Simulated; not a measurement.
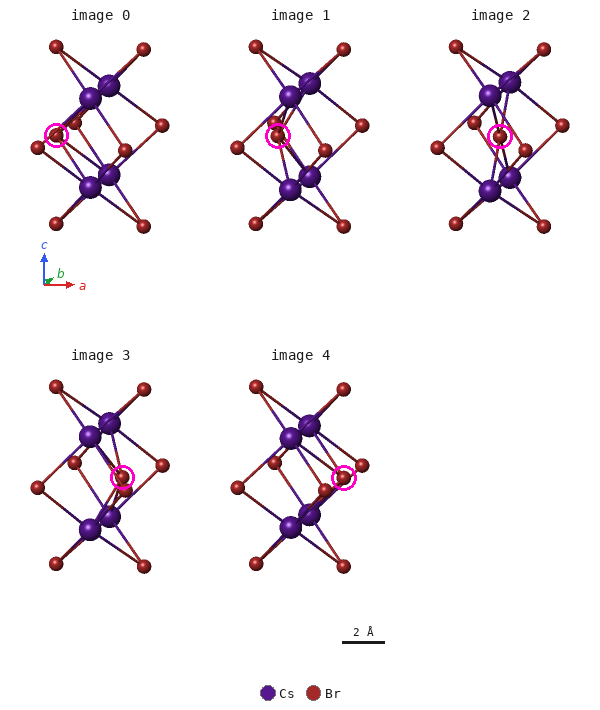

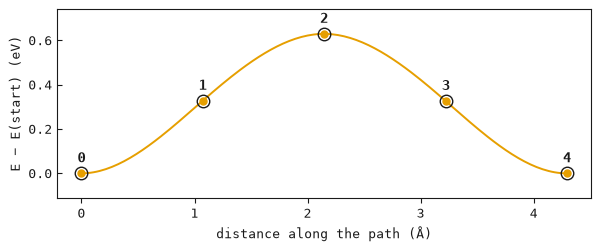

A nudged-elastic-band calculation for a defect cell of composition Cs8Br7 with a Br vacancy (15 atoms in the cell). Images are numbered from 0 (start) to 4 (end). The picture is a ball-and-stick view of the atoms within 5.2 Å of the middle of the path, seen slightly off an axis. The moving atom is ringed, with any periodic copies. Bonds to atoms that aren't drawn are left out.

Theory: DFT, PAW plane waves, PBE.

Input file:
```yaml
crystal:
  lattice:
    - [8.662738, 0.0, 0.0]
    - [0.0, 8.662738, 0.0]
    - [0.0, 0.0, 8.662738]
  atoms:
    - { symbol: Cs, position: [-0.00185652, 0.00035215, 0.00265662] }
    - { symbol: Br, position: [0.25399261, 0.24945215, 0.24977475] }
    - { symbol: Cs, position: [0.00209698, -0.00061878, 0.50005232] }
    - { symbol: Br, position: [0.25009202, 0.25099074, 0.74857877] }
    - { symbol: Cs, position: [-0.00101539, 0.50142533, 0.0032148] }
    - { symbol: Br, position: [0.25231905, 0.75475095, 0.24857544] }
    - { symbol: Cs, position: [-0.00076559, 0.50321169, 0.50051635] }
    - { symbol: Br, position: [0.24760062, 0.75338668, 0.74770757] }
    - { symbol: Cs, position: [0.50431991, 0.00121262, 0.00112409] }
    - { symbol: Br, position: [0.74682761, 0.24969494, 0.24878941] }
    - { symbol: Cs, position: [0.49860222, -0.00298718, 0.50208428] }
    - { symbol: Br, position: [0.75032072, 0.24931327, 0.74725821] }
    - { symbol: Cs, position: [0.49950035, 0.49726718, -0.00182877] }
    - { symbol: Cs, position: [0.50400732, 0.5007472, 0.50182335] }
    - { symbol: Br, position: [0.74756416, 0.7500639, 0.74851146] }
kpoints:
  mp_grid: { grid: [2, 2, 2] }
magnetization:
  spin_polarized: false
scf:
  occupations: { method: fermi_dirac, width: 0.05 }
hamiltonian:
  pseudopotentials: { kind: paw }
  xc: pbe
basis:
  ecutwfc: 420
neb:
  images: 3
  relax_end_points: true
  climbing: true
  f_tol: 0.05
  max_iterations: 40
  order_check: false
  final_atoms:
    - { symbol: Cs, position: [-0.00185652, 0.00035215, 0.00265662] }
    - { symbol: Br, position: [0.25399261, 0.24945215, 0.24977475] }
    - { symbol: Cs, position: [0.00209698, -0.00061878, 0.50005232] }
    - { symbol: Br, position: [0.25009202, 0.25099074, 0.74857877] }
    - { symbol: Cs, position: [-0.00101539, 0.50142533, 0.0032148] }
    - { symbol: Br, position: [0.75157925, 0.74654028, 0.25148758] }
    - { symbol: Cs, position: [-0.00076559, 0.50321169, 0.50051635] }
    - { symbol: Br, position: [0.24760062, 0.75338668, 0.74770757] }
    - { symbol: Cs, position: [0.50431991, 0.00121262, 0.00112409] }
    - { symbol: Br, position: [0.74682761, 0.24969494, 0.24878941] }
    - { symbol: Cs, position: [0.49860222, -0.00298718, 0.50208428] }
    - { symbol: Br, position: [0.75032072, 0.24931327, 0.74725821] }
    - { symbol: Cs, position: [0.49950035, 0.49726718, -0.00182877] }
    - { symbol: Cs, position: [0.50400732, 0.5007472, 0.50182335] }
    - { symbol: Br, position: [0.74756416, 0.7500639, 0.74851146] }
```

Run as
```bash
dft run input.yaml --threads 4 --pin off --max-ram 8192MiB --backend cpu --events-out ev --progress --plain --runs-dir out
```

Question: Describe the mechanism and the energy profile.

Answer: The two ends have the same energy, and the highest point, image 2, lies 0.63 eV above the start. It is a vacancy jump: a nearby atom moves into the empty site and leaves its own site empty. A Br atom travels furthest, 4.33 Å from end to end, along +a, on a straight line. At the highest image its nearest neighbour (Cs) is 3.29 Å away, against 3.76 Å at the start, and the surrounding atoms stand up to 0.22 Å off the mean of their end positions. The band converged in 3 iterations. The largest component of the band force went from 0.76 to 0.044 eV/Å. The climbing image converged on the top of the path. Its curvatures weren't checked.

Limits of the set-up: the cell has an odd number of electrons but was run without spin polarisation.

Cost: the run behind this (15 atoms in its input) took 1.8 min on 4 threads of Arm Neoverse V2, with a peak memory of 2.2 GiB. The host was shared, so the time is rough. The program was a development build.
